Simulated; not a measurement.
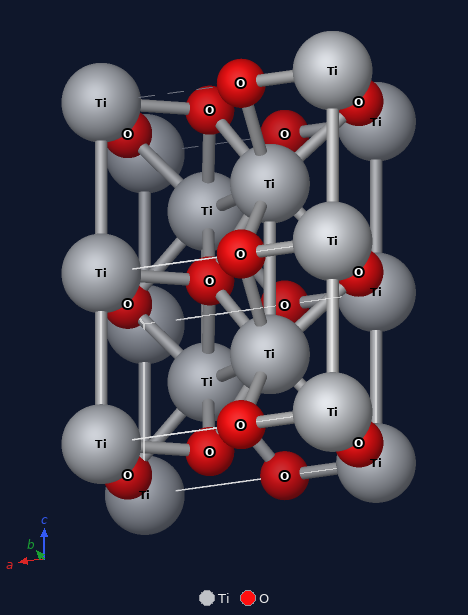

Crystal structure, ball-and-stick style, seen from a general direction. The simulation cell (solid box) is repeated to 1×1×2 cells.

The run was set up as follows:
```yaml
crystal:
  lattice:
    - [4.7105179706, 0.0, 0.0]
    - [-2.3552589853, 4.0794282275, 0.0]
    - [0.0, 0.0, 2.7650684595]
  atoms:
    - { symbol: Ti, position: [0.6666666667, 0.3333333333, 0.5] }
    - { symbol: Ti, position: [0.3333333333, 0.6666666667, 0.5] }
    - { symbol: Ti, position: [0.0, 0.0, 0.0] }
    - { symbol: O, position: [0.6052948636, 0.6052948636, 0.0] }
    - { symbol: O, position: [0.3947051364, 0.0, 0.0] }
    - { symbol: O, position: [0.0, 0.3947051364, 0.0] }
basis:
  ecutwfc: 420
kpoints:
  mp_grid: { grid: [12, 12, 16] }
hamiltonian:
  xc: pbesol
scf:
  occupations: { method: gaussian, width: 0.15 }
output:
  forces: true
  stress: true
  eigenvalues: true
  write_density: true
  write_potential: true
  elf: true
  volumetric_format: npy
```
Run as:
```sh
dft run input.yaml --threads 2 --pin off --max-ram 5120MiB --backend cpu --events-out ev --progress --plain --runs-dir out
```

Calculation details: unnamed code, DFT PBEsol, scalar-relativistic, plane waves, PAW; a 420 eV plane-wave basis, a 12×12×16 k-point grid, Gaussian smearing of 0.15 eV, no spin polarisation.

> Is the electronic structure metallic or gapped?

No gap: in this calculation bands cross the Fermi level.

> Which way would the volume go on relaxing?

The computed pressure is 40.9 GPa (compressed: it would expand). The stress isn't hydrostatic: its largest component is 44.3 GPa in size.

It goes back to a structure listed in the Materials Project. The cell was then strained or its atoms displaced on purpose. It was run through an electronic-structure code as a DFT input.

At this level of theory the run's own cell isn't at rest (compressed, at 41 GPa and forces up to 0.7 eV/Å), so its distances can differ from those at equilibrium, the more so the softer the solid.

Timing: the PBEsol single point behind this (6 atoms in its input) took 18 s on 2 threads of Arm Neoverse V2, with a peak memory of 0.48 GiB. The host was shared with other jobs. The program was a development build.
